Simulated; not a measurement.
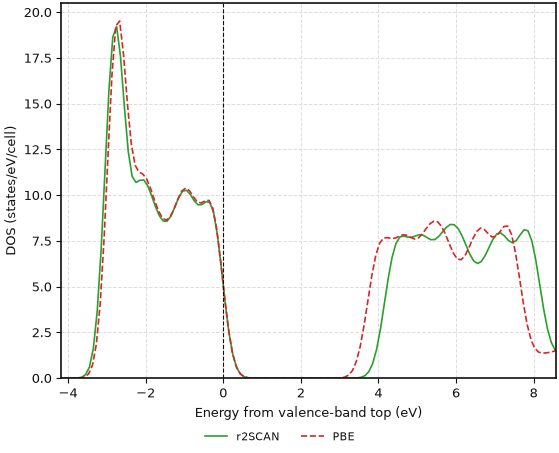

Total densities of states of TiO2, space group P3_121 (No. 152), 9 atoms in the cell (a = 5.582 Å, c = 6.082 Å (hexagonal axes)), by two methods on the same cell. The DOS curves are built from the levels of the k mesh with Gaussians 0.55 eV wide, which also blur the band edges; ripples of that width can come from the mesh. Each is counted from its own valence-band top.

How do the methods compare?

Answer. r2SCAN gives a gap of 4.01 eV and PBE gives a gap of 3.57 eV.

Settings. r2SCAN: built-in PAW, no spin polarisation, no spin-orbit coupling, 6×6×5 k mesh, 500 eV cutoff, Fermi-Dirac smearing of 0.05 eV. PBE: built-in PAW earlier set, no spin polarisation, no spin-orbit coupling, 6×6×5 k mesh, 910 eV cutoff, Fermi-Dirac smearing of 0.05 eV.

Gaps are the smallest over all k points computed. The k mesh misses the band edges, so the gap on the mesh is wider than the one along the path. LDA, GGA and most meta-GGA functionals understate gaps. The usual form of TiO2 is rutile or anatase. r2SCAN: the PAW data sets were made with another functional.

Wall-clock times with 9 atoms in the input: r2SCAN band structure, 49 s on 4 threads of Arm Neoverse V1; PBE band structure, 99 s on 4 threads of Arm Neoverse N1. Each time covers all that its run computed. The hosts were shared, and the program was a development build.
